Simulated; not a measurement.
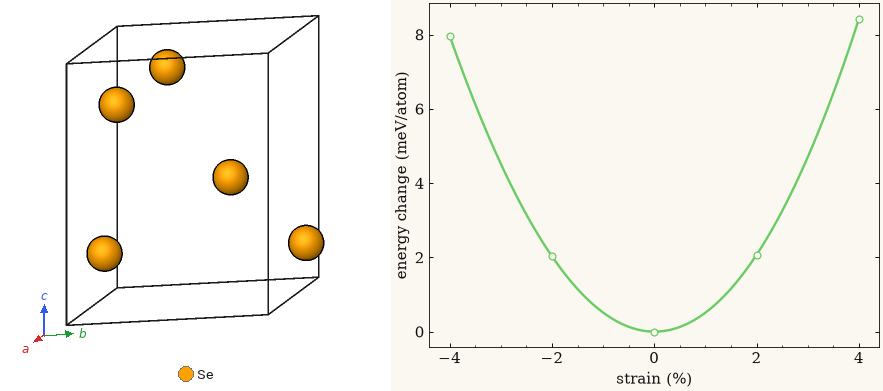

Caption: Energy change against strain for Se, space group P3_221 (No. 154). The cell is drawn beside the plot.

The energy rises on both sides of the starting structure, which is therefore a minimum along this path. The energy change is 7.97 meV/atom at strain −4 % and 8.42 meV/atom at 4 %; the lowest computed point is at strain 0 % (0.00 meV/atom), and no other minimum shows.

How it was computed, with an electronic-structure code: energy, stress and cell of a relaxed crystal along a series of strains, atoms and what the cell freedom names relaxed within the symmetry; plane waves with PAW datasets, Γ-centred k mesh; energies extrapolated to zero smearing. Level: PBEsol, no spin polarisation.

- wave cutoff: 420 eV
- k mesh: 12×12×8
- occupations: Gaussian
- smearing width: 0.02 eV
- strain kind: uniaxial along c
- cell freedom: lengths a and b free, angles held

Cell as given: a = 4.038 Å, b = 4.038 Å, c = 5.121 Å, α = 90.00°, β = 90.00°, γ = 120.00°; 3 atoms.

Note: a crossing between the sampled k points may be missed; structure snapped to symmetry.

One of the inputs:
```
crystal:
  lattice:
    - [4.038468957, 0.0, 0.0]
    - [-2.0192344785, 3.4974167092, 0.0]
    - [0.0, 0.0, 5.1214644173]
  atoms:
    - { symbol: Se, position: [0.248735719, 0.0, 0.1666666667] }
    - { symbol: Se, position: [0.0, 0.248735719, 0.8333333333] }
    - { symbol: Se, position: [0.751264281, 0.751264281, 0.5] }
basis:
  ecutwfc: 420
kpoints:
  mp_grid: { grid: [12, 12, 8] }
hamiltonian:
  xc: pbesol
scf:
  occupations: { method: gaussian, width: 0.02 }
output:
  forces: true
  stress: true
  eigenvalues: true
```

Run as:
```bash
dft run input.yaml --threads 1 --pin off --max-ram 2560MiB --backend cpu --events-out ev --progress --plain --runs-dir out
```

Wall-clock times with 3 atoms in the input: PBEsol single point, 5.9 s on one thread of AMD EPYC 9R45 (Zen 5); PBEsol cell relaxation (4 runs), 6.6 to 8 min each on one thread of Arm Neoverse N1. Each time covers all that its run computed. The hosts were shared, and the program was a development build.
